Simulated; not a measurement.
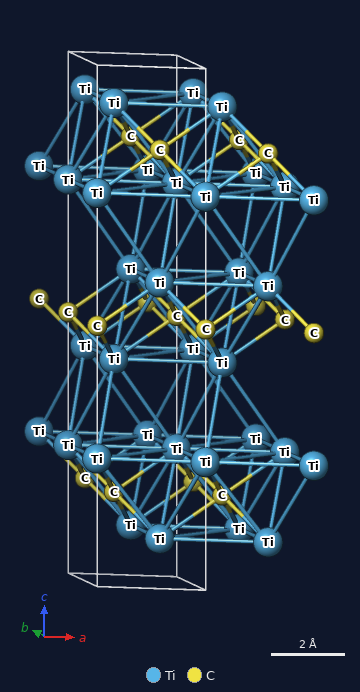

This is a symmetric starting cell of Ti2C. Style: ball-and-stick. Shown: the conventional cell (3 times the calculation's cell), repeated 2 × 2 × 1 with one cell outlined, slightly off an axis. Lengths and directions refer to the drawn axes.

Method: DFT r2SCAN, scalar-relativistic, plane waves, PAW. Settings: plane-wave cutoff 500 eV; k-point mesh 15 × 15 × 15; occupations gaussian; smearing width 0.1 eV; no spin polarisation.

Change: All lengths are scaled by +4.3 % (volume +13.4 %), the atoms keeping their fractional coordinates. No relaxation follows. The starting cell wasn't computed here and needn't be at equilibrium, so the pressure needn't be due to the change alone.

**Predict the response.**

The pressure is −19.1 GPa (not all of it need come from the change, since the unchanged cell can be under pressure at this level too). The principal stresses (compression positive) are −18.4 GPa along c and −19.5 GPa across it. The largest forces, 1.2 eV/Å, act on 2 Ti atoms of the calculation's cell. Near-neighbour distances before and after: Ti–Ti 3.099 → 3.231 Å, Ti–Ti 3.081 → 3.213 Å, Ti–Ti 2.889 → 3.013 Å, C–Ti 2.112 → 2.203 Å. The space group stays R-3m (No. 166).

The changed structure in the same view:

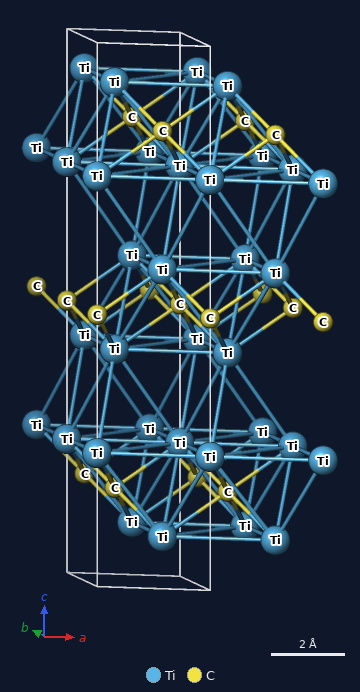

Cost: the r2SCAN single point behind this (3 atoms in its input) needed 18 s on one thread (processor not recorded). Command: `dft run input.yaml --threads 1 --pin off --max-ram 1331MiB --backend cpu --events-out ev --progress --plain --runs-dir out`. The program was a development build.
